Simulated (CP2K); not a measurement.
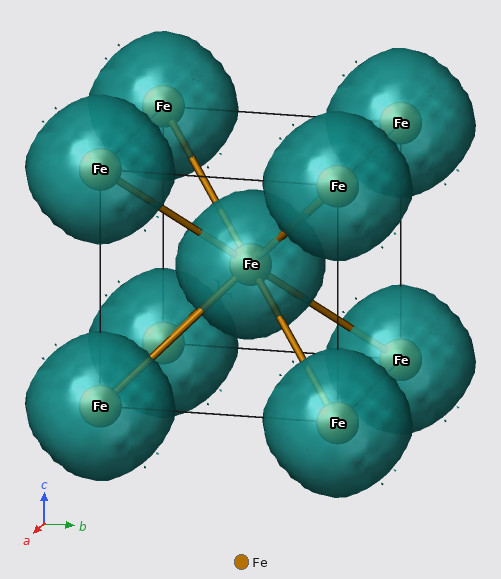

The picture shows: Fe. Isosurface of the magnetisation density (up minus down) at +0.15 e/Å³ (teal), seen slightly off an axis. Sticks mark near contacts.

Space group Im-3m; computed pressure about −12 GPa in this cell; spin-polarised.

Theory: Kohn-Sham DFT of a periodic cell, PBEsol, GTH-PBE with UZH-TZVP basis (CP2K 2026.2).

Core electrons are replaced by pseudopotentials, and the valence fields are smoothed inside the atomic spheres.

```cif
data_structure
_symmetry_space_group_name_H-M 'P 1'
_symmetry_Int_Tables_number 1
_cell_length_a 2.8860
_cell_length_b 2.8860
_cell_length_c 2.8860
_cell_angle_alpha 90.000
_cell_angle_beta 90.000
_cell_angle_gamma 90.000
_cell_volume 24.04
loop_
_atom_site_label
_atom_site_type_symbol
_atom_site_fract_x
_atom_site_fract_y
_atom_site_fract_z
_atom_site_occupancy
Fe1 Fe 0.00000 0.00000 0.00000 1
Fe2 Fe 0.50000 0.50000 0.50000 1
```

Which atoms carry the moments, and with what signs?

Answer. The largest spin moments sit on Fe: +2.5 μB (×2) in one cell of 2 atoms: parallel main moments, as they must be, since the calculation's own cell holds one magnetic site. The cell of the calculation (1 atoms) carries 2.5 μB of net spin moment.

Cost: the PBEsol single point behind this took 12 min of wall time on one thread of Arm Neoverse V1. Command: `OMP_NUM_THREADS=1 cp2k.psmp -i fe_scf.inp -o fe_scf.out`. The host was shared with other jobs, which can slow a run.
